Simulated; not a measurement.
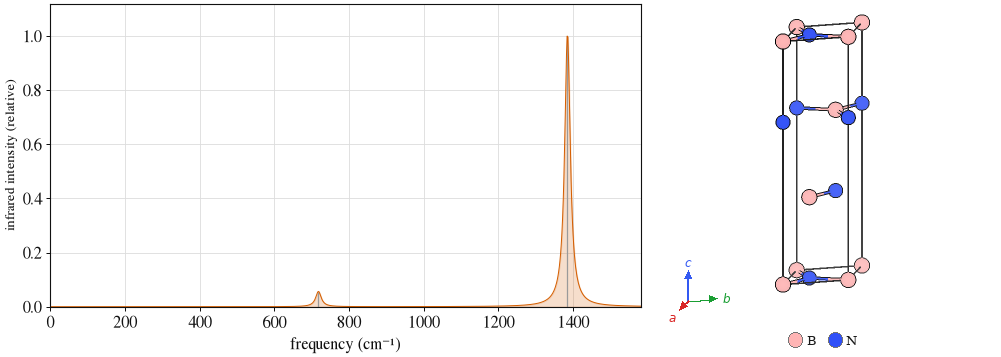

Method: infrared-active and silent optical phonons at the zone centre of an insulator with atoms at rest in the given cell, intensity summed over the level, zero macroscopic field, imaginary frequencies are negative; PAW. Level: PBEsol, no spin polarisation.

```json
{"setting": "wave cutoff", "value": "420 eV"}
{"setting": "k mesh", "value": "12×12×12"}
{"setting": "occupations", "value": "fixed"}
{"setting": "pressure", "value": "5 GPa"}
```

The given structure:
```cif
data_structure
_symmetry_space_group_name_H-M 'P 1'
_symmetry_Int_Tables_number 1
_cell_length_a 3.3330
_cell_length_b 3.3330
_cell_length_c 3.3330
_cell_angle_alpha 43.948
_cell_angle_beta 43.948
_cell_angle_gamma 43.948
_cell_volume 16.19
loop_
_atom_site_label
_atom_site_type_symbol
_atom_site_fract_x
_atom_site_fract_y
_atom_site_fract_z
_atom_site_occupancy
B1 B 0.00001 0.00001 0.00001 1
N1 N 0.33242 0.33242 0.33242 1
```

Figure. Infrared spectrum of the zone-centre phonons for BN, space group R3m (No. 160). Lines are broadened by Lorentzians of 18 cm⁻¹ full width; the spectrum is scaled to its strongest line. These are zero-field (TO) frequencies; inactive modes don't show. The conventional cell is drawn beside the plot.

The strongest infrared line is at 1384.9 cm⁻¹, and no other reaches 6 % of it.

Timing: the PBEsol phonon run behind this took 47 s on one thread of Arm Neoverse V1, with a peak memory of 0.48 GiB. The command was `dft run input.yaml --threads 1 --pin off --max-ram 3072MiB --backend cpu --events-out ev --progress --plain --runs-dir out`. The host was shared, and the program was a development build.
